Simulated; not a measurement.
Geometry relaxation of FeSi

FeSi (P2₁3, 8 atoms in the cell), computed with DFT PBEsol, scalar-relativistic, plane waves, PAW, no spin polarisation.

The structure derives from an entry of the Crystallography Open Database. Figures and captions count atoms from 1; the log counts them from 0 in places.

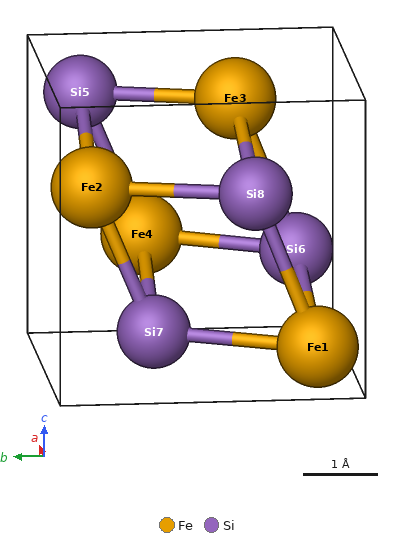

*The starting structure (ball-and-stick view of the cell of the calculation, seen at an oblique angle; atoms are numbered from 1 in the order of the input).*

The input:
```yaml
crystal:
  lattice:
    - [4.1883415281, 0.0, 0.0]
    - [0.0, 4.1883415281, 0.0]
    - [0.0, 0.0, 4.1883415281]
  atoms:
    - { symbol: Fe, position: [0.1416827871, 0.1416827871, 0.1416827871] }
    - { symbol: Fe, position: [0.3583172129, 0.8583172129, 0.6416827871] }
    - { symbol: Fe, position: [0.6416827871, 0.3583172129, 0.8583172129] }
    - { symbol: Fe, position: [0.8583172129, 0.6416827871, 0.3583172129] }
    - { symbol: Si, position: [0.8433891261, 0.8433891261, 0.8433891261] }
    - { symbol: Si, position: [0.6566108739, 0.1566108739, 0.3433891261] }
    - { symbol: Si, position: [0.3433891261, 0.6566108739, 0.1566108739] }
    - { symbol: Si, position: [0.1566108739, 0.3433891261, 0.6566108739] }
basis:
  ecutwfc: 420
kpoints:
  mp_grid: { grid: [6, 6, 6] }
hamiltonian:
  xc: pbesol
scf:
  occupations: { method: gaussian, width: 0.1 }
output:
  forces: true
  stress: true
  eigenvalues: true
relax:
  adjacent_minimum: "off"
  f_tol: 0.05
  max_steps: 60
  cell: { stress_tol: 0.507, p_target: 50.7 }
```

Run as:
```bash
dft run input.yaml --threads 2 --pin off --max-ram 5120MiB --backend cpu --events-out ev --progress --plain --runs-dir out
```

Log:
```
Engine: dft, x86_64-unknown-linux-gnu
Pseudopotentials: kind: paw
Pseudopotential: Fe, paw, valence charge 16, recommended cutoff 420 eV (normal), Fe.paw
Pseudopotential: Si, paw, valence charge 4, recommended cutoff 420 eV (normal), Si.paw
Functional definition: PBEsol
  exchange = pbesol_x
  correlation = pbesol_c
Crystal: 8 atoms, lattice volume = 73.473 Å³
Basis set: ecut = 420 eV, 1365 PW (Γ), exchange–correlation on 60×60×60 points (8 copies of the dense FFT grid, shifted against one another)
Bands: 48, of which v1, the nominal top of the filled ones, is band 40 counted from 1 (39 counted from 0)
Symmetry: 12 space group operations
Space group: P213 (ITA 198), of the structure as read, at distance tolerance 4.2e-5 Å
k-points: 24 of 216 (time reversal used)
Non-local potential: Fe, projectors of the file, l = 0: 3, l = 1: 2, l = 2: 3, l = 3: 1
Non-local potential: Si, projectors of the file, l = 0: 2, l = 1: 2, l = 2: 2
PAW form: soft (Blöchl's): semilocal exchange-correlation on the pseudo side does not see the compensation charge
PAW frozen core: Fe, regenerated for the run's functional, and the local potential with it (the file was generated under x = pbe(κ = 0.804, μ = 0.2195149727645171), c = pbe(β = 0.06672455060314922))
PAW frozen core: Si, regenerated for the run's functional, and the local potential with it (the file was generated under x = pbe(κ = 0.804, μ = 0.2195149727645171), c = pbe(β = 0.06672455060314922))
PAW one-centre angular grid: Fe, 590 points (default); XC on 64 Gauss nodes
PAW one-centre angular grid: Si, 110 points (default); XC on 64 Gauss nodes
Initial density: superposition of atomic densities (neutral atoms: chi_scale 0, normalization atom), corrected by the library's trained network
Initial wavefunctions: pseudopotential atomic-orbital guess
Functional: x = pbesol(κ = 0.804, μ = 0.12345679012345678), c = pbesol(β = 0.046)
SCF iter   1: F=—  HF=-20284.928907 eV  |F-HF|=—  |Δ(HF+E_count)|=         —  Δρ=2.19e-2  dr2=1.56e-1  ethr=1.77e-3  ⟨swp⟩=6.5  Hψ=4517  notcnv=0
preconditioner: auto → Resta (q_TF=auto, 2.767 Å⁻¹)  ε∞=19.3  [insulator: Δε(μ)=0.198 eV  Ē_g=7.016 eV  σ=0.100 eV  W_gap=0.84  n_scr=26 (ndim 8)  ℏωp=30.0 eV  f_vac=0.000  D(μ)=1.75/eV (n_scr^D=6)  ε∞_Penn≈19.3]
SCF iter   2: F=—  HF=-20284.882651 eV  |F-HF|=—  |Δ(HF+E_count)|=   4.63e-2  Δρ=7.94e-3  dr2=2.35e-2  ethr=1.95e-4  ⟨swp⟩=2.8  Hψ=1904  notcnv=0  defer=52
SCF iter   3: F=—  HF=-20284.875142 eV  |F-HF|=—  |Δ(HF+E_count)|=   7.51e-3  Δρ=1.42e-3  dr2=1.25e-3  ethr=2.94e-5  ⟨swp⟩=2.3  Hψ=1664  notcnv=0  defer=52
SCF iter   4: F=—  HF=-20284.874752 eV  |F-HF|=—  |Δ(HF+E_count)|=   3.89e-4  Δρ=3.24e-4  dr2=7.56e-5  ethr=1.56e-6  ⟨swp⟩=2.0  Hψ=1626  notcnv=0  defer=52
SCF iter   5: F=—  HF=-20284.874778 eV  |F-HF|=—  |Δ(HF+E_count)|=   2.55e-5  Δρ=7.30e-5  dr2=2.11e-6  ethr=9.45e-8  ⟨swp⟩=2.0  Hψ=1636  notcnv=0  defer=52
SCF iter   6: F=—  HF=-20284.874778 eV  |F-HF|=—  |Δ(HF+E_count)|=   3.57e-7  Δρ=1.82e-5  dr2=1.93e-7  ethr=2.64e-9  ⟨swp⟩=2.1  Hψ=1668  notcnv=0  defer=52
SCF iter   7: F=-20284.874777 eV  HF=-20284.874777 eV  |F-HF|=2.33e-8  |Δ(HF+E_count)|=   4.57e-8  Δρ=5.83e-6  dr2=1.88e-8  ethr=1.25e-10  ⟨swp⟩=9.1  Hψ=4832  notcnv=0
SCF 1 converged in 7 iterations: F = -20284.874777 eV  dr2 = 1.88e-8
  greatest PAW one-centre occupation: 1.001 electrons in one spin orbital (limit 2), on the Fe atom at site 0 (counted from 0), in its partial waves of l = 1
relax step   1: F+E_penalty+E_count = -20284.87477748 eV  Δ(F+E_penalty+E_count) = +0.000e0 eV  max|allowed force component| = 1.534e-2 eV/Å  Δτ_max = 0.0000 Å  P = +50.680 GPa  Ω = 73.473 Å³  (7 SCF iters, dr2 threshold 1.00e-7 eV, accepted)
Initial density: handed on by an earlier stage of this run
Initial wavefunctions: pseudopotential atomic-orbital guess (no wavefunctions were taken with the density)
iter 1 solved again at ethr=1.91e-6 eV; its pass at ethr=3.10e-3 eV (dr2=1.53e-3 eV) is discarded
SCF iter   1: F=—  HF=-20284.874727 eV  |F-HF|=—  |Δ(HF+E_count)|=         —  Δρ=8.54e-6  dr2=4.15e-8  ethr=1.91e-6  ⟨swp⟩=2.5  Hψ=6812  notcnv=0
eigensolver tolerance schedule: the retry pair's looser diagonalisation over-reported the residual by 36741.07 of it (diagonalisation noise at an unbounded share of the residual, at the tolerance the schedule requests for it); recorded, not acted on — ethr = c·dr2/N_el stays at c = 1.0e-1
preconditioner: auto → Resta (q_TF=auto, 2.767 Å⁻¹)  ε∞=19.5  [insulator: Δε(μ)=0.148 eV  Ē_g=6.983 eV  σ=0.100 eV  W_gap=0.70  n_scr=26 (ndim 8)  ℏωp=30.0 eV  f_vac=0.000  D(μ)=3.02/eV (n_scr^D=26)  ε∞_Penn≈19.5]
SCF iter   2: F=—  HF=-20284.874777 eV  |F-HF|=—  |Δ(HF+E_count)|=   5.06e-5  Δρ=3.25e-6  dr2=4.09e-9  ethr=5.19e-11  ⟨swp⟩=3.0  Hψ=2830  notcnv=0
iter 3 did not close the SCF: its close was put off for the readings that it lacked (scf_convergence_deferred on its scf_iter line)
SCF iter   3: F=-20284.874777 eV  HF=-20284.874777 eV  |F-HF|=3.24e-10  |Δ(HF+E_count)|=  3.38e-10  Δρ=1.61e-6  dr2=1.12e-9  ethr=5.12e-12  ⟨swp⟩=1.0  Hψ=1152  notcnv=0
iter 4 did not close the SCF: its close was put off for the readings that it lacked (scf_convergence_deferred on its scf_iter line)
SCF iter   4: F=-20284.874777 eV  HF=-20284.874777 eV  |F-HF|=1.46e-11  |Δ(HF+E_count)|=  4.73e-11  Δρ=2.75e-7  dr2=2.64e-11  ethr=1.40e-12  ⟨swp⟩=2.7  Hψ=2035  notcnv=0
iter 5 did not close the SCF: its close was put off for the readings that it lacked (scf_convergence_deferred on its scf_iter line)
SCF iter   5: F=-20284.874777 eV  HF=-20284.874777 eV  |F-HF|=3.64e-12  |Δ(HF+E_count)|=  2.18e-11  Δρ=1.13e-7  dr2=7.27e-12  ethr=1.00e-12  ⟨swp⟩=1.0  Hψ=1152  notcnv=0
iter 6 did not close the SCF: its close was put off for the readings that it lacked (scf_convergence_deferred on its scf_iter line)
SCF iter   6: F=-20284.874777 eV  HF=-20284.874777 eV  |F-HF|=0.00e0  |Δ(HF+E_count)|=  3.64e-12  Δρ=2.51e-8  dr2=2.85e-13  ethr=1.00e-12  ⟨swp⟩=1.0  Hψ=1152  notcnv=0
SCF iter   7: F=-20284.874777 eV  HF=-20284.874777 eV  |F-HF|=3.64e-12  |Δ(HF+E_count)|=  3.64e-12  Δρ=1.08e-8  dr2=5.19e-14  ethr=1.00e-12  ⟨swp⟩=1.1  Hψ=2444  notcnv=0
SCF 2 converged in 7 iterations: F = -20284.874777 eV  dr2 = 5.19e-14
  greatest PAW one-centre occupation: 1.001 electrons in one spin orbital (limit 2), on the Fe atom at site 2 (counted from 0), in its partial waves of l = 1
relax step   2: F+E_penalty+E_count = -20284.87477750 eV  Δ(F+E_penalty+E_count) = -2.078e-8 eV  max|allowed force component| = 1.534e-2 eV/Å  Δτ_max = 0.0000 Å  P = +50.680 GPa  Ω = 73.473 Å³  stress off target by 2.03e-2 GPa  SCF on the basis re-selected at this cell (its energy is not comparable with the rows above)  (7 SCF iters)
```

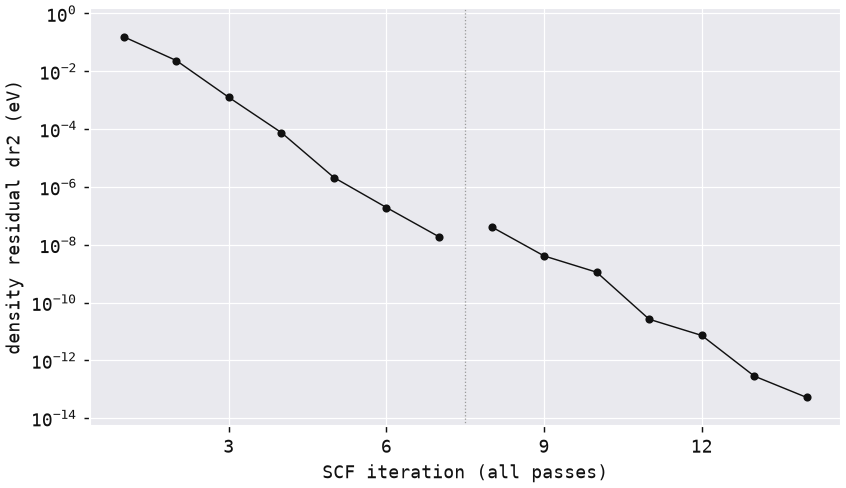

*Convergence of the self-consistent field: density residual dr2 against the SCF iteration. The dotted lines part the SCF passes of the relaxation: geometry steps, rejected trials and re-solves on a re-selected basis.*

The passes take 7 and 7 iterations.

```
basis re-selected at this cell: Δ(F+E_penalty+E_count) = -2.078e-8 eV, ΔP = +0.000 GPa vs the last step (what re-selecting the basis moved, of the pressure what is left beyond the Pulay correction that the steps carried, after the strain that the cell walked since its last selection, with what the two solves' SCF thresholds leave and, on support functions, any second-order correction that the steps lacked; it is no measure of the basis error at this ecutwfc). This SCF's stress stands 2.03e-2 GPa from its target on what of the cell is left free (relax.cell.stress_tol is 5.07e-1 GPa) and its largest allowed force component is 1.53e-2 eV/Å (relax.f_tol is 5.00e-2 eV/Å): within both
SCF converged after 7 iterations
Free energy (F): -20284.874777 eV
Harris-Foulkes:  -20284.874777 eV  (|F-HF|=3.64e-12)
Internal energy: -20284.859679 eV  (E = F + TS)
E sigma→0 (E₀):  -20284.867228 eV
Entropy (-TS):   -0.015098 eV (-1.887 meV/atom)
Fermi energy:    20.471217 eV
--- Per-component energies (eV) ---
  E_band       = -529.254231
  E_kinetic    = 1664.083575
  E_local      = -9697.011493  (includes V_loc(G=0)·N_el)
  E_nonlocal   = 958.465783
  E_hartree    = 4287.643973
  E_xc         = -723.434311
  E_vxc        = -840.695734  (∫ρ·V_xc dr)
  E_paw        = -7329.248231  (= ΣΔE_a)
  E_vpaw       = -1189.387295  (= ΣTr[D̂ρ^β])
  E_aug_tail   = 0.002962  (compensation charges beyond the density's cutoff)
  E_ewald      = -9446.204987
  E_core_change = 0.843049  (= ΣΔE_core)
  E_smearing   = -0.015098  (= −TS)
  E_closure    = -0.000000  (closes the sum)
  Σ components = -20284.874777   (vs F -20284.874777, Δ=0.00e0)
--- Forces (eV/Å), atoms counted from 1 ---
  atom   1  Fe     0.00576333     0.00576333     0.00576333
  atom   2  Fe    -0.00576333    -0.00576333     0.00576333
  atom   3  Fe     0.00576333    -0.00576333    -0.00576333
  atom   4  Fe    -0.00576333     0.00576333    -0.00576333
  atom   5  Si    -0.01534417    -0.01534417    -0.01534417
  atom   6  Si     0.01534417     0.01534417    -0.01534417
  atom   7  Si    -0.01534417     0.01534417     0.01534417
  atom   8  Si     0.01534417    -0.01534417     0.01534417
  max |Σ_I F_I| component: 1.44e-16 eV/Å
--- Stress (GPa, compression-positive) ---
       50.679735       0.000000      -0.000000
        0.000000      50.679735       0.000000
       -0.000000      -0.000000      50.679735
  P = ⅓ Tr σ = 50.6797 GPa (506.797 kbar)
--- Band table (eV; the first three rows and the last of 24) ---
  k-point 0: bands = ["-66.1226", "-66.0785", "-66.0785", "-66.0785", "-32.6360", "-32.6360", "-32.6360", "-32.5110", "-32.3397", "-32.3397", "-32.3397", "-32.2280", "-32.2280", "-32.1858", "-32.1858", "-32.1858", "5.6436", "11.6113", "11.6113", "11.6113", "14.5236", "14.5236", "14.5236", "16.1388", "16.1388", "16.1388", "16.7887", "16.9607", "16.9607", "17.3161", "17.3161", "17.3161", "18.0269", "18.0269", "18.0269", "20.0248", "20.0248", "20.0248", "20.3097", "20.3097", "21.2497", "21.2497", "21.2497", "24.3992", "24.3992", "24.3992", "24.7735", "24.7735"]
  k-point 1: bands = ["-66.1203", "-66.0856", "-66.0778", "-66.0744", "-32.6501", "-32.6388", "-32.6140", "-32.5172", "-32.3621", "-32.3471", "-32.3094", "-32.2267", "-32.2205", "-32.1925", "-32.1917", "-32.1821", "5.8829", "10.4835", "11.7299", "12.4030", "13.8572", "14.6566", "15.1579", "15.4520", "15.6939", "16.6534", "17.0031", "17.0061", "17.2479", "17.2679", "17.3402", "17.3504", "17.8845", "18.0008", "18.3665", "19.6961", "19.8407", "20.2263", "20.3082", "20.3113", "20.9061", "21.1346", "21.7701", "23.7896", "23.8297", "24.2402", "24.3833", "25.2145"]
  k-point 2: bands = ["-66.1140", "-66.0948", "-66.0760", "-66.0731", "-32.6553", "-32.6456", "-32.5872", "-32.5343", "-32.3732", "-32.3616", "-32.2758", "-32.2264", "-32.2053", "-32.2051", "-32.2005", "-32.1835", "6.5827", "9.0621", "12.0749", "13.0296", "13.4026", "14.6477", "14.8900", "15.2957", "16.0375", "16.2613", "17.0419", "17.1027", "17.2858", "17.3644", "17.5256", "17.6295", "17.8793", "18.1749", "18.4855", "19.1342", "19.7863", "20.0428", "20.3413", "20.3593", "20.7104", "20.8380", "22.2762", "23.0583", "23.4877", "23.7296", "24.9796", "25.7283"]
  k-point 23: bands = ["-66.0893", "-66.0893", "-66.0893", "-66.0893", "-32.6127", "-32.6127", "-32.6127", "-32.6127", "-32.3229", "-32.3229", "-32.3229", "-32.3229", "-32.1795", "-32.1795", "-32.1795", "-32.1795", "10.3643", "10.3643", "10.3643", "10.3643", "13.0359", "13.0359", "13.0359", "13.0359", "16.8645", "16.8645", "16.8645", "16.8645", "17.2404", "17.2404", "17.2404", "17.2404", "19.4198", "19.4198", "19.4198", "19.4198", "19.4990", "19.4990", "19.4990", "19.4990", "20.9956", "20.9956", "20.9956", "20.9956", "27.2415", "27.2415", "27.2415", "27.2415"]
--- Relaxed structure (1 steps of the walk, 1 accepted, 1 SCFs on fresh bases) ---
  F+E_penalty+E_count = -20284.87477750 eV   max|allowed force component| = 1.534e-2 eV/Å   (the final SCF, on the basis selected at the relaxed cell)
  cell:  # Å, volume = 73.4727 Å³
    - [4.1883415281, 0.0, 0.0]
    - [0.0, 4.1883415281, 0.0]
    - [0.0, 0.0, 4.1883415281]
  atoms:
    - { symbol: Fe, position: [0.1416827871, 0.1416827871, 0.1416827871] }
    - { symbol: Fe, position: [0.3583172129, 0.8583172129, 0.6416827870999999] }
    - { symbol: Fe, position: [0.6416827870999999, 0.3583172129, 0.8583172129] }
    - { symbol: Fe, position: [0.8583172129, 0.6416827870999999, 0.3583172129] }
    - { symbol: Si, position: [0.8433891260999999, 0.8433891260999999, 0.8433891260999999] }
    - { symbol: Si, position: [0.6566108739, 0.1566108739, 0.34338912609999994] }
    - { symbol: Si, position: [0.34338912609999994, 0.6566108739, 0.1566108739] }
    - { symbol: Si, position: [0.1566108739, 0.34338912609999994, 0.6566108739] }
```

Trajectory as extended XYZ (Å, eV, eV/Å), 2 frames, from step=1 to step=2:
```
8
Lattice="4.1883 0.0000 0.0000 0.0000 4.1883 0.0000 0.0000 0.0000 4.1883" Properties=species:S:1:pos:R:3:forces:R:3 step=1 energy=-20284.87478 pressure_GPa=50.68
Fe    0.5934    0.5934    0.5934    0.0058   0.0058   0.0058
Fe    1.5008    3.5949    2.6876   -0.0058  -0.0058   0.0058
Fe    2.6876    1.5008    3.5949    0.0058  -0.0058  -0.0058
Fe    3.5949    2.6876    1.5008   -0.0058   0.0058  -0.0058
Si    3.5324    3.5324    3.5324   -0.0153  -0.0153  -0.0153
Si    2.7501    0.6559    1.4382    0.0153   0.0153  -0.0153
Si    1.4382    2.7501    0.6559   -0.0153   0.0153   0.0153
Si    0.6559    1.4382    2.7501    0.0153  -0.0153   0.0153
8
Lattice="4.1883 0.0000 0.0000 0.0000 4.1883 0.0000 0.0000 0.0000 4.1883" Properties=species:S:1:pos:R:3:forces:R:3 step=2 energy=-20284.87478 pressure_GPa=50.68
Fe    0.5934    0.5934    0.5934    0.0058   0.0058   0.0058
Fe    1.5008    3.5949    2.6876   -0.0058  -0.0058   0.0058
Fe    2.6876    1.5008    3.5949    0.0058  -0.0058  -0.0058
Fe    3.5949    2.6876    1.5008   -0.0058   0.0058  -0.0058
Si    3.5324    3.5324    3.5324   -0.0153  -0.0153  -0.0153
Si    2.7501    0.6559    1.4382    0.0153   0.0153  -0.0153
Si    1.4382    2.7501    0.6559   -0.0153   0.0153   0.0153
Si    0.6559    1.4382    2.7501    0.0153  -0.0153   0.0153
```

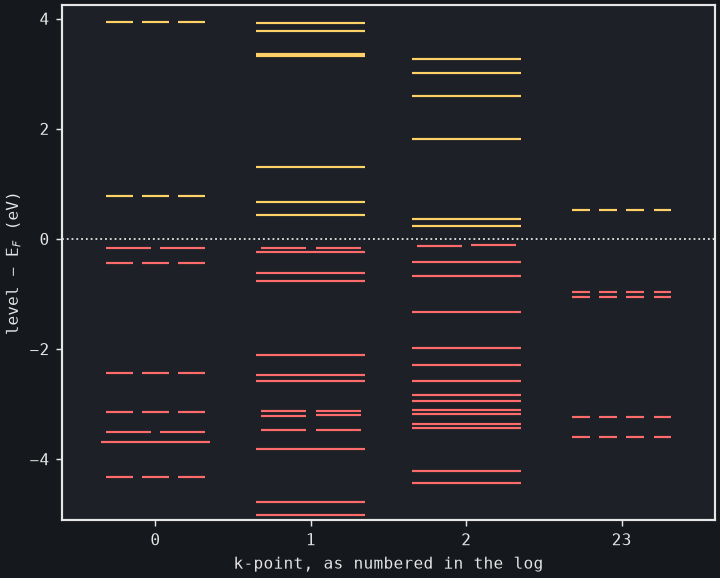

*Kohn–Sham levels near the Fermi level (dotted) at the few k-points that the log prints; levels within 0.02 eV of each other stand side by side.*

Among these points the highest filled and lowest empty levels are 0.35 eV apart; the gap on the full mesh, 0.15 eV, has an edge at a point that isn't printed.

Summary:

```csv
quantity,value
outcome,converged
space group (tolerance 0.01 Å),P2₁3 (198)
electrons treated,80
free energy,−20284.8748 eV
Fermi energy,20.471 eV
gap on the k-point mesh,0.15 eV
pressure,50.68 GPa
final volume,73.47 Å³
largest force (length of the vector) at the end,0.027 eV/Å
final cell,"a = 4.188 Å, b = 4.188 Å, c = 4.188 Å, α = 90.00°, β = 90.00°, γ = 90.00°"
hardware,"2 threads of AMD EPYC (Zen 5), 32 GiB of memory available, shared host"
wall time,3.1 s (CPU time 5.9 s)
peak memory,0.44 GiB
```

Remarks:

The run has no spin polarisation, so a magnetic state may lie lower. The cell was relaxed to the target pressure of the input; what is minimised is then the enthalpy E + pV.
